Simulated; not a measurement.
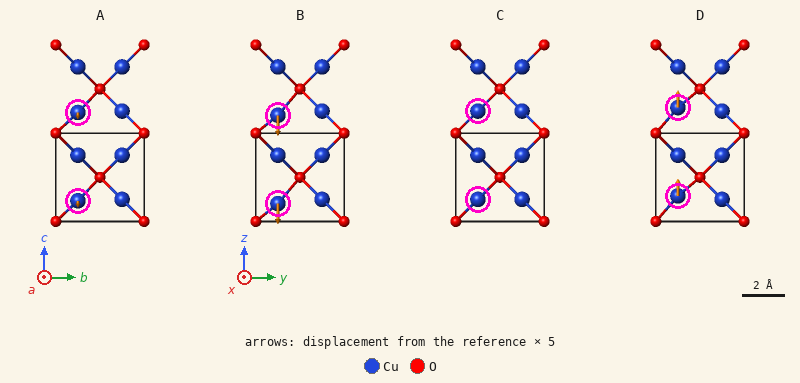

A crystal of Cu2O (Pn-3m): a Cu atom (one in each cell of 6 atoms) is moved along Cartesian [0 0 1], all else fixed. A ball-and-stick model of the cell of the calculation, repeated 2 × 1 × 2 with one cell outlined, seen along the a axis. The ringed atoms are those of the scanned coordinate. Orange arrows: displacements from the reference.

The calculation used an electronic-structure code, DFT PBEsol, scalar-relativistic, plane waves, PAW. Settings: plane-wave cutoff 420 eV; k-point mesh 8 × 8 × 8; occupations gaussian; smearing width 0.05 eV; no spin polarisation. Energies (free energies at the smearing named) are counted from the relaxed crystal.

Rank the frames from lowest to highest energy.

Lowest first: C (the displacement 0.00 Å, 0.0 meV/cell), A (the displacement −0.0667 Å, 22.0 meV/cell), D (the displacement 0.1667 Å, 136.3 meV/cell), B (the displacement −0.20 Å, 195.2 meV/cell). Over the whole scan: the lowest computed point lies at the displacement 0.00 Å (0.0 meV/cell). At the ends of the scan the energy is 195.2 meV/cell (−0.20 Å) and 195.2 meV/cell (0.20 Å). A fit over the points gives a curvature at zero of about 9.9 eV/Å². The well is symmetric. At the highest point the shortest interatomic distance is 1.72 Å, against 1.83 Å in the reference. The distortion takes the space group from Pn-3m to Cm.

Time and hardware: 7 of the runs behind this (PBEsol single point; inputs of 6 atoms) took 8.2 to 73 s of wall time each (median 44 s), on one thread of virtual AMD Turin (Zen 5). Launch command: `dft run input.yaml --threads 1 --pin off --max-ram 2560MiB --backend cpu --events-out ev --progress --plain --runs-dir out`. The hosts were shared, so the times are rough. The program was a development build.
